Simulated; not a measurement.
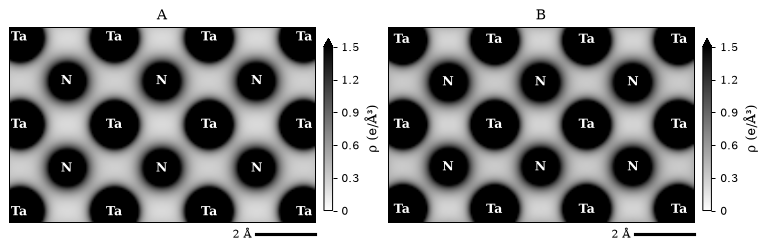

TaN. The valence charge density (pseudo) of two cells that differ in size, on the (011) plane of each (indices in the axes of the calculation cell), at one length scale and on one colour scale: A has 10.5 Å³ an atom and B 9.6.

Level of theory: DFT PBEsol, scalar-relativistic, plane waves, PAW.

In a PAW calculation such maps are meaningful between the atoms, not at the nuclei.

The larger cell:

```
CELL_PARAMETERS angstrom
0.18066 2.28140 2.28140
2.28140 0.18066 2.28140
2.28140 2.28140 0.18066
ATOMIC_POSITIONS crystal
Ta 0.50000 0.50000 0.50000
N 0.00000 0.00000 0.00000
```

The smaller cell: a = 3.143 Å, b = 3.143 Å, c = 3.143 Å, α = 54.73°, β = 54.73°, γ = 54.73°.

> What does the compression do to the bonding and the properties?

From the larger cell to the smaller, the shortest Ta–Ta contact goes from 2.97 to 2.89 Å, and the density at its midpoint from 0.28 to 0.31 e/Å³; Ta–N goes from 2.19 to 2.13 Å, and the density at its midpoint from 0.55 to 0.63 e/Å³; the pressure goes from 0.7 to 36 GPa.

PAW datasets: the set soft_1.

Timing: of two timed runs behind this (PBEsol single point; inputs of 2 atoms), the shorter took 7.7 s of wall time and the longer 8.3 s, on one thread of AMD EPYC 9R45 (Zen 5). The hosts were shared, and the program was a development build.
